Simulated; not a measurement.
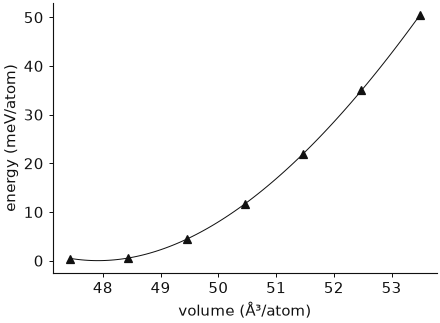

The figure shows the energy against volume.

Method: all-electron LAPW DFT, no spin polarisation; energies at scaled volumes of the given cell, shape and fractions fixed, counted from the fit's minimum, third-order Birch-Murnaghan fit. Level: LDA.

> For which of these solids was it computed?
A. Au, Cmcm (No. 63)
B. Si, I4/mmm (No. 139)
C. SnSe, P4/nmm (No. 129)

C, SnSe: energy from 0.47 meV/atom to 50.46 meV/atom, V0 47.91 Å³/atom, B0 30.3 GPa. The others give: Au, energy from 0 meV/atom to 120 meV/atom, V0 16.63 Å³/atom, B0 192 GPa; Si, energy from 0.03 meV/atom to 35.26 meV/atom, V0 20.79 Å³/atom, B0 88.8 GPa.

For Au, limits of the calculation: the fit and the printed pressures may not fully agree, or the minimum may lie near the end of the range; spin-orbit coupling left out, heavy elements; the atomic fractions, and in a volume scan the shape, are frozen while scaling, which makes layered, chain and framework solids too stiff.

For Si, limits of the calculation: the atomic fractions, and in a volume scan the shape, are frozen while scaling, which makes layered, chain and framework solids too stiff.

For SnSe, limits of the calculation: the atomic fractions, and in a volume scan the shape, are frozen while scaling, which makes layered, chain and framework solids too stiff.

Cost: 3 timed runs behind this (LDA equation of state; inputs of 2 to 4 atoms) took 61 s to 13 min of wall time each, on 1 to 2 threads of Arm Neoverse V2 or Intel Xeon at 2.5 GHz (Skylake/Cascade Lake). The hosts were shared, so the times are rough. The program was a development build.
